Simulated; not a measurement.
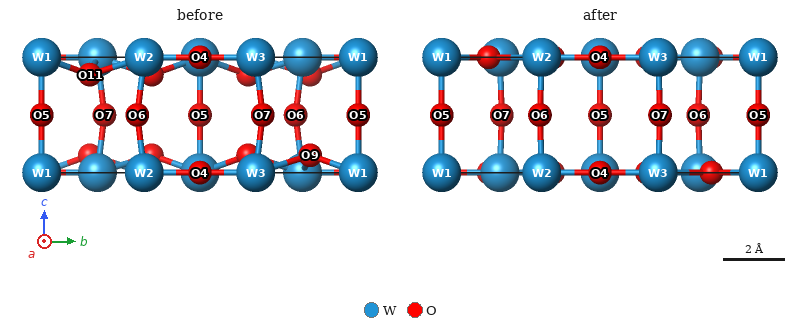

The structure of a crystal of W₃O₈ (set up in C222) before (left) and after (right) a relaxation, at one scale.

A ball-and-stick model of the conventional cell (2 times the calculation's cell), seen along the a axis. Lengths and directions refer to the drawn axes.

Case: the database's cell, atoms relaxed.

The calculation used an electronic-structure code, DFT PBE, scalar-relativistic, plane waves, PAW.

Input file:
```yaml
crystal:
  lattice:
    - [3.193, -5.215, 0.0]
    - [3.193, 5.215, 0.0]
    - [0.0, 0.0, 3.798]
  atoms:
    - { symbol: W, position: [0.0, 0.0, 0.0] }
    - { symbol: W, position: [0.676, 0.324, 0.0] }
    - { symbol: W, position: [0.324, 0.676, 0.0] }
    - { symbol: O, position: [0.5, 0.5, 0.0] }
    - { symbol: O, position: [0.0, 0.0, 0.5] }
    - { symbol: O, position: [0.698, 0.302, 0.5] }
    - { symbol: O, position: [0.302, 0.698, 0.5] }
    - { symbol: O, position: [0.005, 0.309, 0.15] }
    - { symbol: O, position: [0.995, 0.691, 0.15] }
    - { symbol: O, position: [0.309, 0.005, 0.85] }
    - { symbol: O, position: [0.691, 0.995, 0.85] }
basis:
  ecutwfc: 420
kpoints:
  mp_grid: { grid: [8, 8, 10] }
hamiltonian:
  xc: pbe
scf:
  occupations: { method: gaussian, width: 0.1 }
output:
  forces: true
  stress: true
  eigenvalues: true
relax:
  adjacent_minimum: "off"
  f_tol: 0.01
  max_steps: 40
```

Command:
```bash
dft run input.yaml --threads 2 --pin off --max-ram 5120MiB --backend cpu --events-out ev --progress --plain --runs-dir out
```

Question: What changed between the two?

Answer: The largest moves, 0.60 Å, are those of O8, O9, O10 and O11. O8 goes roughly along [1 0 −3]. Largest moves by element: O 0.60 Å, W 0.08 Å. The lattice vectors keep their values. Near-neighbour distances that change, for instance: W2–O10 2.277 → 2.030 Å, W2–O4 1.836 → 1.919 Å, W2–O6 1.913 → 1.900 Å, W2–O11 2.133 → 2.120 Å. Among the angles between lasting bonds that change: O8–W1–O9 146.2° → 180.0°, W1–O10–W2 120.5° → 138.4°, O5–W1–O8 106.9° → 90.0°. The space group (tolerance 0.01 Å) goes from C222 (No. 21) to Cmmm (No. 65). Over 6 geometry steps the energy falls by 504 meV per atom. Largest force component: 4.6 eV/Å at the start, 0.0019 eV/Å at the end. The run took 6.4 min on 2 threads of Arm Neoverse V1, on a shared host, peak memory 0.86 GiB.
